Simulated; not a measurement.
TiGeSb: several calculations on one system

**1. Relaxation**

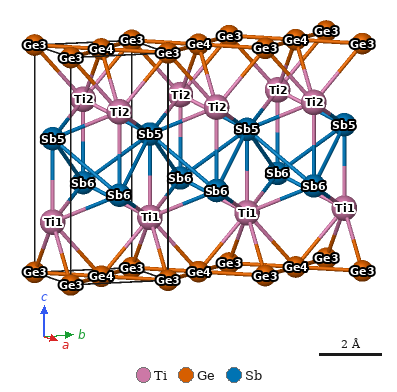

This is the input geometry for a relaxation of crystalline TiGeSb (set up in P4/nmm). Style: ball-and-stick. Shown: the cell of the calculation, repeated 1 × 3 × 1 with one cell outlined, slightly off an axis.

Case: relaxed at 60 GPa.

Level of theory: DFT PBEsol, scalar-relativistic, plane waves, PAW.

Input
```yaml
crystal:
  lattice:
    - [3.3719077077, 0.0, 0.0]
    - [0.0, 3.3719077077, 0.0]
    - [0.0, 0.0, 7.4540865721]
  atoms:
    - { symbol: Ti, position: [0.5, 0.0, 0.248598767] }
    - { symbol: Ti, position: [0.0, 0.5, 0.751401233] }
    - { symbol: Ge, position: [0.0, 0.0, 0.0] }
    - { symbol: Ge, position: [0.5, 0.5, 0.0] }
    - { symbol: Sb, position: [0.5, 0.0, 0.6156197349] }
    - { symbol: Sb, position: [0.0, 0.5, 0.3843802651] }
basis:
  ecutwfc: 420
kpoints:
  mp_grid: { grid: [10, 10, 6] }
hamiltonian:
  xc: pbesol
scf:
  occupations: { method: gaussian, width: 0.1 }
output:
  forces: true
  stress: true
  eigenvalues: true
relax:
  adjacent_minimum: "off"
  f_tol: 0.008
  max_steps: 50
  cell: { stress_tol: 0.08, p_target: 60.0 }
```

Command:
```bash
dft run input.yaml --threads 1 --pin off --max-ram 2560MiB --backend cpu --events-out ev --progress --plain --runs-dir out
```

### Where does the relaxation end?

The atoms keep their places relative to the cell (all moves are under 0.005 Å). The volume changes by −2.5 %, with a = b 3.372 → 3.347 Å (−0.8 %), c 7.454 → 7.376 Å (−1.1 %). Some distances before and after: Ti1–Sb5 2.736 → 2.707 Å, Ti1–Sb6 2.590 → 2.567 Å, Sb5–Sb6 2.942 → 2.921 Å, Ti1–Ge3 2.505 → 2.485 Å. The space group stays P4/nmm (No. 129). Over 3 accepted moves (5 points after the start) the energy rises by 0.746 eV per cell of the calculation. With the target pressure of 60 GPa, the enthalpy E + pV changes by −57.2 meV per cell of the calculation. Largest force component: 0.062 eV/Å at the start, 0.0012 eV/Å at the end. Pressure: 51.68 GPa at the start and 60.02 GPa at the end. The line search rejected the trial step at point 1 of the run, counted from 0. At 1 point the geometry stayed and the basis and grid were re-selected for the new cell (energy shift of 0.9 meV per cell of the calculation at most each time). Cost: 2.7 min on 1 thread of Arm Neoverse V1 (shared host), peak memory 0.57 GiB.

The end point in the same view:

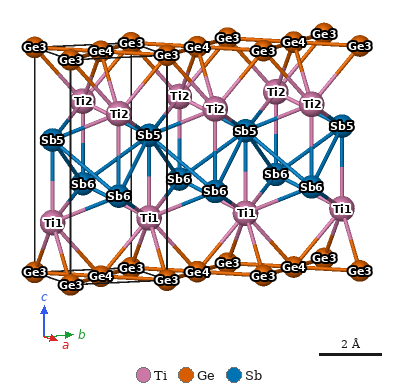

**2. Relaxation**

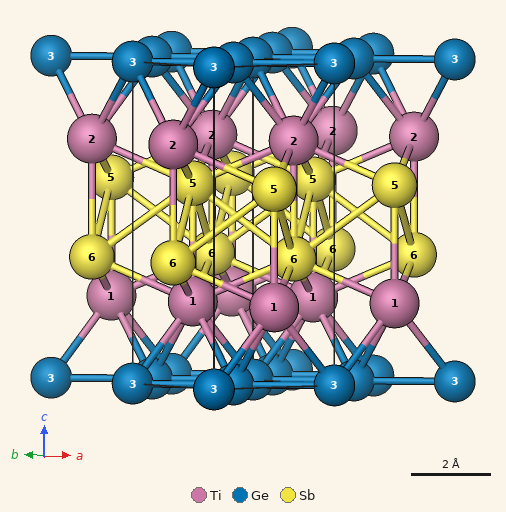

A crystal of TiGeSb (set up in P4/nmm), before the relaxation. The picture is a ball-and-stick view of the cell of the calculation, repeated 2 × 2 × 1 with one cell outlined, seen from a free direction.

The calculation used DFT PBEsol, scalar-relativistic, plane waves, PAW.

The input:
```yaml
crystal:
  lattice:
    - [3.7022, 0.0, 0.0]
    - [0.0, 3.7022, 0.0]
    - [0.0, 0.0, 8.2137]
  atoms:
    - { symbol: Ti, position: [0.5, 0.0, 0.24875] }
    - { symbol: Ti, position: [0.0, 0.5, 0.75125] }
    - { symbol: Ge, position: [0.0, 0.0, 0.0] }
    - { symbol: Ge, position: [0.5, 0.5, 0.0] }
    - { symbol: Sb, position: [0.5, 0.0, 0.61556] }
    - { symbol: Sb, position: [0.0, 0.5, 0.38444] }
basis:
  ecutwfc: 420
kpoints:
  mp_grid: { grid: [10, 10, 6] }
hamiltonian:
  xc: pbesol
scf:
  occupations: { method: gaussian, width: 0.1 }
output:
  forces: true
  stress: true
  eigenvalues: true
  write_density: true
  write_potential: true
  elf: true
  volumetric_format: npy
relax:
  adjacent_minimum: "off"
  f_tol: 0.005
  max_steps: 80
  cell: { stress_tol: 0.05 }
```

Launched with:
```bash
dft run input.yaml --threads 1 --pin off --max-ram 2560MiB --backend cpu --events-out ev --progress --plain --runs-dir out
```

**Predict the outcome.**

After 4 accepted moves (5 points after the start) the energy has fallen by 3.7 meV per atom. Largest force component: 0.12 eV/Å at the start, 0.0014 eV/Å at the end. Pressure: −2.49 GPa at the start and 0.00 GPa at the end. The SCF was repeated once at an unchanged geometry on a basis and grid sized afresh for the cell, which shifted the energy by 0.1 meV per atom at most. The largest moves relative to the cell, 0.009 Å, are those of Ti1 and Ti2. Ti1 goes along −c. Largest moves by element: Ti 0.009 Å, Sb 0.005 Å. Ge stays in place. The volume changes by −2.3 %, with a = b 3.702 → 3.674 Å (−0.8 %), c 8.214 → 8.146 Å (−0.8 %). Among the contacts that change: Ti1–Ge3 2.757 → 2.728 Å, Ti1–Sb6 2.845 → 2.825 Å, Ge3–Ge4 2.618 → 2.598 Å, Sb5–Sb6 3.234 → 3.215 Å. The space group stays P4/nmm (No. 129).

**3. Series**

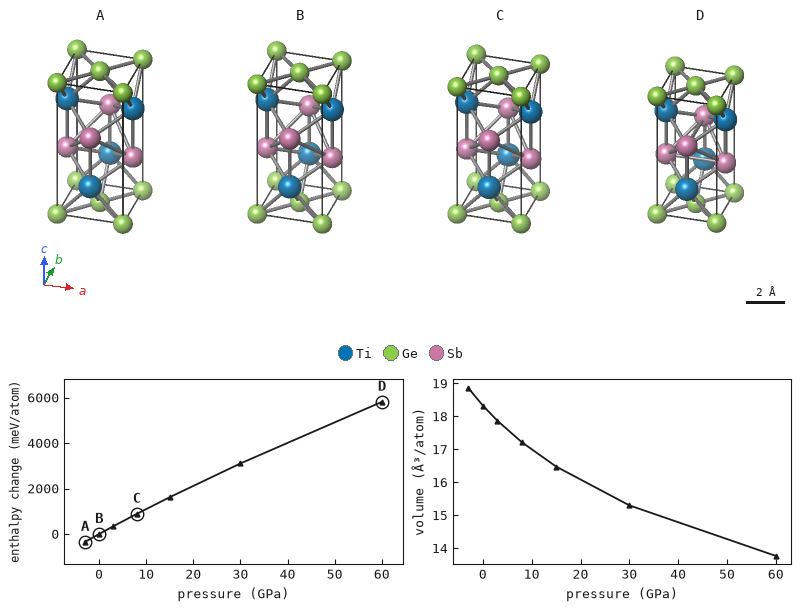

Members of a series of calculations on a crystal of TiGeSb (set up in P4/nmm), marked on the first curve. The picture is a ball-and-stick view of the cell of the calculation, seen from a free direction.

Method: DFT PBEsol, scalar-relativistic, plane waves, PAW. Set-up: plane-wave cutoff 420 eV; k-point mesh 10 × 10 × 6; occupations gaussian; smearing width 0.1 eV; no spin polarisation.

> Describe the series.

The structure is relaxed at several pressures. A (pressure −3.0 GPa): enthalpy change −348 meV/atom, volume 18.87 Å³ per atom. B (pressure 0.0 GPa): enthalpy change 0.0 meV/atom, volume 18.33 Å³ per atom. C (pressure 8.0 GPa): enthalpy change 886 meV/atom, volume 17.22 Å³ per atom. D (pressure 60.0 GPa): enthalpy change 5815 meV/atom, volume 13.77 Å³ per atom. The rest compares A with D. The volume changes by −27.0 %, with a = b 3.710 → 3.347 Å (−9.8 %), c 8.226 → 7.376 Å (−10.3 %). Some distances before and after: Sb–Sb 3.710 → 3.347 Å, Sb–Ti 3.036 → 2.707 Å, Sb–Sb 3.249 → 2.921 Å.
